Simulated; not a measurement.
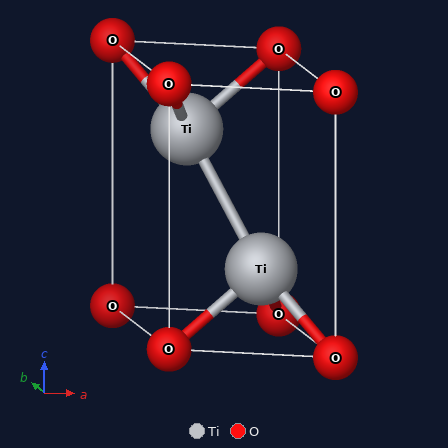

System: Ti₂O, space group P-3m1 (No. 164). The picture shows the conventional cell.

The given structure:
```yaml
crystal:
  lattice:
    - [2.95143, 0.00000, 0.00000]
    - [-1.47572, 2.55602, 0.00000]
    - [0.00000, 0.00000, 4.81400]
  atoms:
    - { symbol: Ti, position: [0.66667, 0.33333, 0.26889] }
    - { symbol: Ti, position: [0.33333, 0.66667, 0.73111] }
    - { symbol: O, position: [0.00000, 0.00000, 0.00000] }
```

How it was computed, with an electronic-structure code: third-order Birch-Murnaghan fit to density functional energies at scaled volumes of the given relaxed cell, shape and atoms relaxed at each volume (as far as symmetry leaves them free); energies count from the fitted minimum; plane waves with PAW datasets, Γ-centred k mesh. Level: r2SCAN, no spin polarisation.

```json
{"setting": "wave cutoff", "value": "500 eV"}
{"setting": "k mesh", "value": "18×18×10"}
{"setting": "occupations", "value": "Gaussian"}
{"setting": "smearing width", "value": "0.1 eV"}
```

Describe the result: the energy above the minimum and pressure against volume. The volume takes the values 11.379, 11.742, 12.105, 12.469, 12.832 Å³/atom.

A third-order Birch–Murnaghan fit gives V0 = 12.10 Å³/atom, B0 = 197 GPa and B′ = 4.2. The energy above the minimum is 29.7 meV/atom at volume 11.379 Å³/atom and 24.4 meV/atom at 12.832 Å³/atom; the lowest computed point is at volume 12.105 Å³/atom (0.0 meV/atom). The pressure falls from 13.88 GPa at volume 11.379 Å³/atom to −10.18 GPa at 12.832 Å³/atom, and changes sign near 12.10 Å³/atom. The solid is metallic at every point.

```csv
volume (Å³/atom),energy above the minimum (meV/atom),pressure (GPa)
11.379,29.7,13.88
11.742,7.0,6.39
12.105,0.0,-0.01
12.469,6.4,-5.49
12.832,24.4,-10.18
```

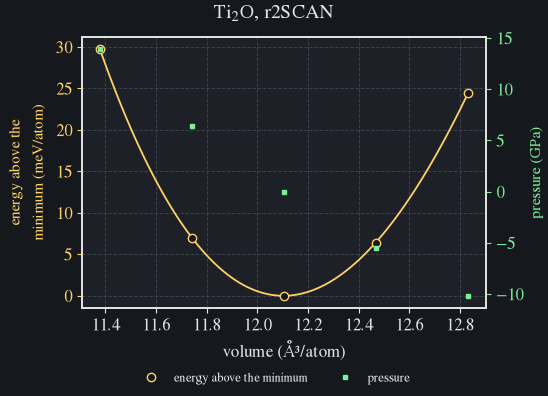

Limits of the calculation: no spin polarisation, a magnetic state may lie lower.

Wall time of the runs with 3 atoms in the input, where recorded: r2SCAN fixed-volume relaxation (4 runs), 1.9 to 2.5 min each; r2SCAN cell relaxation, 2.9 min. They ran on one thread of Intel Xeon Platinum 8259CL (Skylake/Cascade Lake). Launch command: `dft run input.yaml --threads 1 --pin off --max-ram 2560MiB --backend cpu --events-out ev --progress --plain --runs-dir out`. The times give a sense of scale, and aren't a controlled comparison. The hosts were shared, and the program was a development build.
